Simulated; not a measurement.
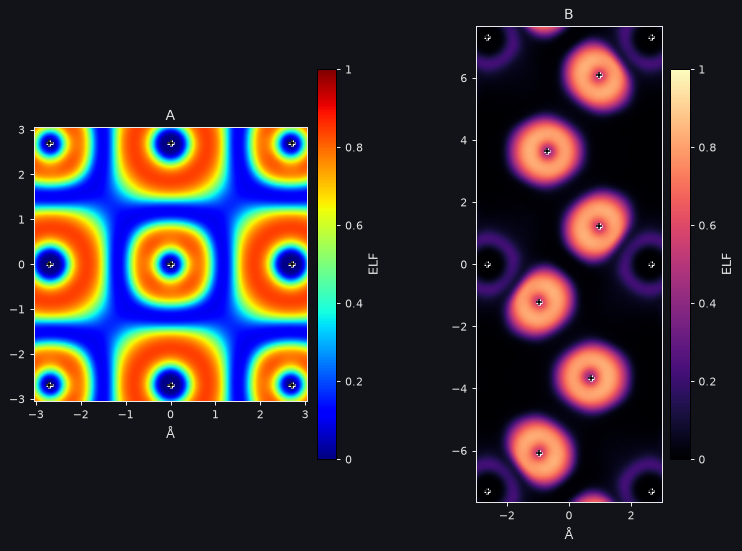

The ELF of 2 systems, each on a plane through atoms (crosses mark nuclei in the plane).

Method: DFT r2SCAN, scalar-relativistic, plane waves, PAW.

System 1: ZrS, the (100) plane of the conventional cell. Space group Fm-3m; changed on purpose from its base cell (volume × 1.10); computed pressure about −11 GPa in this cell.

```yaml
crystal:
  lattice:
    - [5.39359, 0.00000, 0.00000]
    - [0.00000, 5.39359, 0.00000]
    - [0.00000, 0.00000, 5.39359]
  atoms:
    - { symbol: Zr, position: [0.00000, 0.00000, 0.00000] }
    - { symbol: Zr, position: [0.50000, 0.50000, 0.00000] }
    - { symbol: Zr, position: [0.50000, 0.00000, 0.50000] }
    - { symbol: Zr, position: [0.00000, 0.50000, 0.50000] }
    - { symbol: S, position: [0.50000, 0.00000, 0.00000] }
    - { symbol: S, position: [0.00000, 0.50000, 0.00000] }
    - { symbol: S, position: [0.00000, 0.00000, 0.50000] }
    - { symbol: S, position: [0.50000, 0.50000, 0.50000] }
```

System 2: InF3, the (010) plane of the conventional cell. Space group R-3c.

```yaml
crystal:
  lattice:
    - [5.28637, 0.00000, 0.00000]
    - [-2.64318, 4.57813, 0.00000]
    - [0.00000, 0.00000, 14.61540]
  atoms:
    - { symbol: In, position: [0.33333, 0.66667, 0.16667] }
    - { symbol: In, position: [0.00000, 0.00000, 0.50000] }
    - { symbol: In, position: [0.66667, 0.33333, 0.83333] }
    - { symbol: In, position: [0.00000, 0.00000, 0.00000] }
    - { symbol: In, position: [0.66667, 0.33333, 0.33333] }
    - { symbol: In, position: [0.33333, 0.66667, 0.66667] }
    - { symbol: F, position: [0.30085, 0.33333, 0.08333] }
    - { symbol: F, position: [0.96751, 0.66667, 0.41667] }
    - { symbol: F, position: [0.63418, 0.00000, 0.75000] }
    - { symbol: F, position: [0.66667, 0.96751, 0.08333] }
    - { symbol: F, position: [0.33333, 0.30085, 0.41667] }
    - { symbol: F, position: [0.00000, 0.63418, 0.75000] }
    - { symbol: F, position: [0.03249, 0.69915, 0.08333] }
    - { symbol: F, position: [0.69915, 0.03249, 0.41667] }
    - { symbol: F, position: [0.36582, 0.36582, 0.75000] }
    - { symbol: F, position: [0.36582, 0.00000, 0.25000] }
    - { symbol: F, position: [0.03249, 0.33333, 0.58333] }
    - { symbol: F, position: [0.69915, 0.66667, 0.91667] }
    - { symbol: F, position: [0.00000, 0.36582, 0.25000] }
    - { symbol: F, position: [0.66667, 0.69915, 0.58333] }
    - { symbol: F, position: [0.33333, 0.03249, 0.91667] }
    - { symbol: F, position: [0.63418, 0.63418, 0.25000] }
    - { symbol: F, position: [0.30085, 0.96751, 0.58333] }
    - { symbol: F, position: [0.96751, 0.30085, 0.91667] }
```

Which map belongs to which system?

Panel A is system 1, ZrS: the plane holds Zr and S. Zr–S (2.70 Å): the ELF peaks at about 0.85 in the valence shell of S, 0.8 Å from its nucleus, and is about 0.25 at the midpoint; no localised pair shows between them. Panel B is system 2, InF3: the plane holds In and F. In–F (2.08 Å): the ELF peaks at about 0.80 in the valence shell of F, 0.6 Å from its nucleus, and drops to about 0.10 between the two atoms: no shared electron pair shows on this line.

Wall-clock times: r2SCAN single point (2 atoms), 5.9 s on one thread; r2SCAN cell relaxation (8 atoms), 55 s on 2 threads. They ran on Intel Xeon Platinum 8559C (Emerald Rapids). Launch command of the longer: `dft run input.yaml --threads 2 --pin off --max-ram 5120MiB --backend cpu --events-out ev --progress --plain --runs-dir out`. Each time covers all that its run computed. The hosts were shared with other jobs. The program was a development build.
